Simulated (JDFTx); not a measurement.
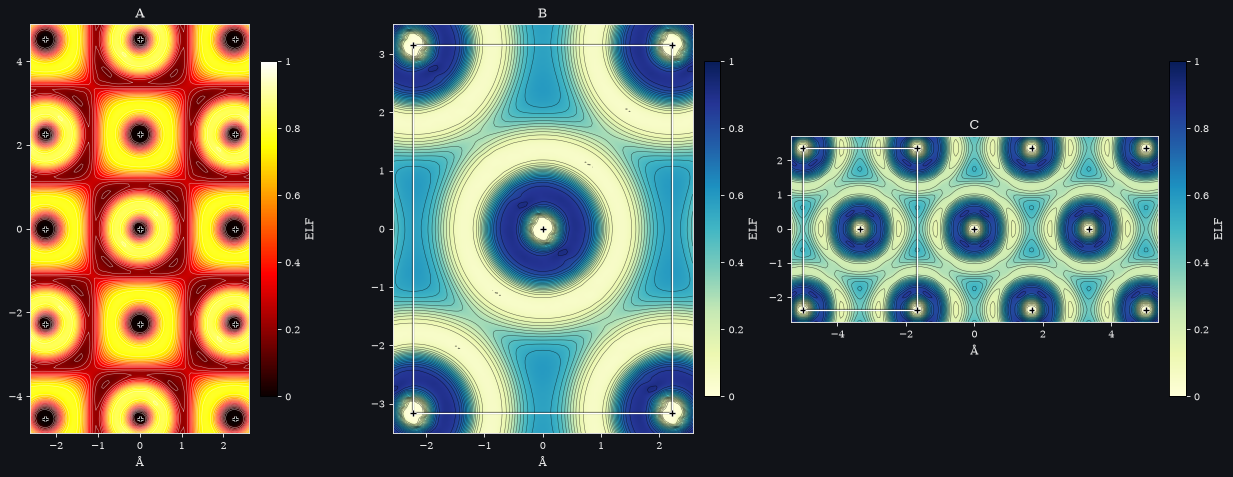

The ELF of 3 systems, each on a plane through atoms (crosses mark nuclei in the plane).

All numbers below come from Kohn-Sham DFT of a periodic cell, PBE, PseudoDojo-SR-PBE-0.5-standard in JDFTx 1.7.0 (patched build).

System 1: Ta, the (101) plane of the conventional cell. Space group Im-3m; computed pressure about −5 GPa in this cell.

```
Ta
1.0
     3.34602    0.00000    0.00000
     0.00000    3.34602    0.00000
     0.00000    0.00000    3.34602
Ta
2
Direct
  0.00000 0.00000 0.00000
  0.50000 0.50000 0.50000
```

System 2: TaC, the (001) plane of the conventional cell. Space group Fm-3m; computed pressure about −12 GPa in this cell.

System 3: Ca, the (11̄0) plane of the conventional cell. Space group I4/mmm; a cell that goes back to a database of computed crystals (as listed there, or changed since), not necessarily the ambient phase.

```yaml
crystal:
  lattice:
    - [4.46845, 0.00000, 0.00000]
    - [0.00000, 4.46845, 0.00000]
    - [0.00000, 0.00000, 4.45003]
  atoms:
    - { symbol: Ca, position: [0.00000, 0.00000, 0.50000] }
    - { symbol: Ca, position: [0.50000, 0.50000, 0.00000] }
```

**Match each panel to its system.**

Panel A is system 2, TaC: the plane holds Ta and C. Ta–C (2.27 Å): the ELF peaks at about 0.80 in the valence shell of C, 0.7 Å from its nucleus, and is about 0.25 at the midpoint. Panel B is system 3, Ca: the plane holds Ca. Ca–Ca (3.86 Å): the ELF is about 0.30 at the midpoint; no localised pair shows between them. Panel C is system 1, Ta: the plane holds Ta. Ta–Ta (2.90 Å): the ELF is about 0.30 at the midpoint: no localised pair shows between them.

Time and hardware: 3 timed runs behind this (PBE equation of state) took 20 to 97 s of wall time each, on one thread of Arm Neoverse V1 or Arm Neoverse V2. Launch command of the longest: `jdftx -c 1 -i Ca.in -o Ca.out`. The hosts were shared, so the times are rough.
